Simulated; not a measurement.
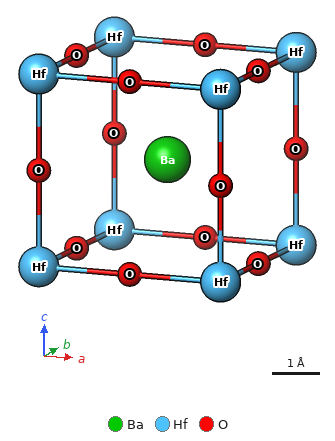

Lattice vibrations of a crystal of BaHfO$_{3}$, space group Pm-3m (No. 221), at the zone centre. The picture is a ball-and-stick view of the cell of the calculation, seen slightly off an axis. Only the shorter bonds are drawn.

All numbers below come from DFT PBE, scalar-relativistic, plane waves, PAW. Set-up: plane-wave cutoff 420 eV; k-point mesh 6 × 6 × 6; occupations fixed; no spin polarisation.

Frequencies are those without the non-analytic (LO–TO) term.

### List the optical modes.

The calculation's cell holds 5 atoms, so there are 12 optical modes, in 4 levels. The optical modes span 3T₁u + T₂u. No level is unstable.

```csv
level,symmetry,frequency (cm⁻¹),activity
1,T₁u,95,infrared-active
2,T₁u,179,infrared-active
3,T₂u,202,silent
4,T₁u,495,infrared-active
```

The modes drawn as arrows (one member of each degenerate set):

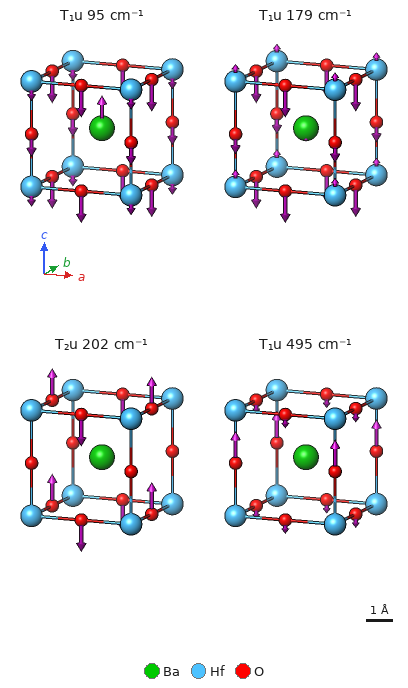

The PBE phonon run behind this needed 9.4 min on one thread of Arm Neoverse V1, with a peak memory of 1.2 GiB. The command was `dft run input.yaml --threads 1 --pin off --max-ram 2560MiB --backend cpu --events-out ev --progress --plain --runs-dir out`. The host was shared, so the time is rough. The program was a development build.
